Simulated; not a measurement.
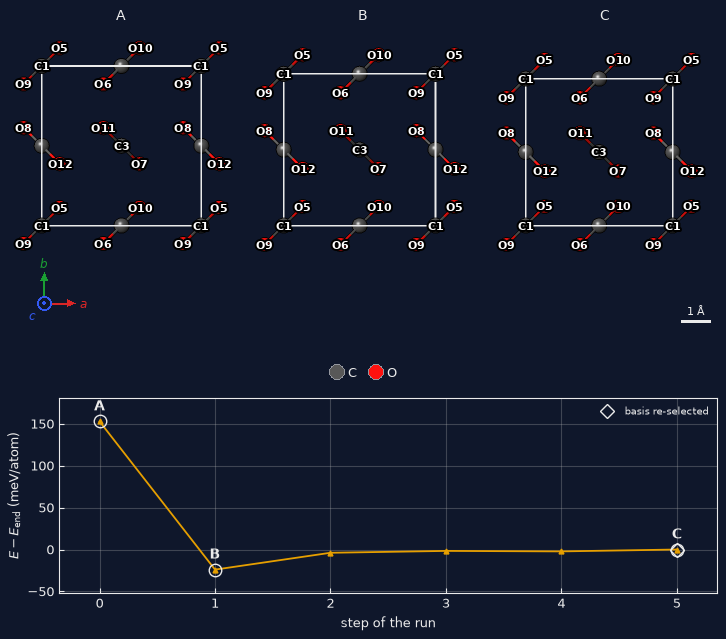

Frames of a relaxation of a crystal of CO2 (set up in Pa-3), marked on the history of the run. Style: ball-and-stick. Shown: the cell of the calculation, along the c axis.

The start goes back to a measured structure.

Theory: DFT, PAW plane waves, r2SCAN. Set-up: plane-wave cutoff 500 eV; k-point mesh 5 × 5 × 5; occupations cold; smearing width 0.1501 eV; no spin polarisation; cell and atoms relaxed; at most 80 steps.

Question: What happens along the run?

Answer: Over 4 accepted moves (5 points after the start) the energy falls by 153 meV per atom. With the target pressure of 5 GPa, the enthalpy E + pV changes by −253 meV per atom. The largest force component goes from 5.3 to 0.0041 eV/Å. Pressure: 24.08 GPa at the start and 5.02 GPa at the end. At 1 point the geometry stayed and the basis and grid were re-selected for the new cell (energy shift of 2.3 meV per atom at most each time). The largest moves relative to the cell, 0.15 Å, are those of O atoms. C stays in place. Cell: a = b = c 5.587 → 5.143 Å (−8.0 %). Volume −22.0 %. Near-neighbour distances that change, for instance: C–O 1.094 → 1.157 Å. The space group stays Pa-3 (No. 205). Cost: 56 s on 2 threads of Intel(R) Xeon(R) 6975P-C (Granite Rapids), on a shared host, peak memory 0.92 GiB. Energy changes below include the shifts from bases selected anew. From step 0 to 1: O atoms move most (0.11 Å), volume −14.0 %, energy −177 meV per atom. From step 1 to 5: O atoms move most (0.04 Å), volume −9.4 %, energy +24.0 meV per atom.

```json
{"step": "0", "E − E(0), meV/atom": "0.00", "largest force component, eV/Å": "5.2754", "pressure, GPa": "24.08", "volume, Å³/atom": "14.536", "note": ""}
{"step": "1", "E − E(0), meV/atom": "-176.79", "largest force component, eV/Å": "0.4905", "pressure, GPa": "4.77", "volume, Å³/atom": "12.507", "note": ""}
{"step": "2", "E − E(0), meV/atom": "-156.69", "largest force component, eV/Å": "0.3052", "pressure, GPa": "6.52", "volume, Å³/atom": "11.417", "note": ""}
{"step": "3", "E − E(0), meV/atom": "-154.46", "largest force component, eV/Å": "0.1033", "pressure, GPa": "5.67", "volume, Å³/atom": "11.318", "note": ""}
{"step": "4", "E − E(0), meV/atom": "-155.05", "largest force component, eV/Å": "0.0014", "pressure, GPa": "4.99", "volume, Å³/atom": "11.334", "note": ""}
{"step": "5", "E − E(0), meV/atom": "-152.80", "largest force component, eV/Å": "0.0041", "pressure, GPa": "5.02", "volume, Å³/atom": "11.334", "note": "same geometry, new basis"}
```
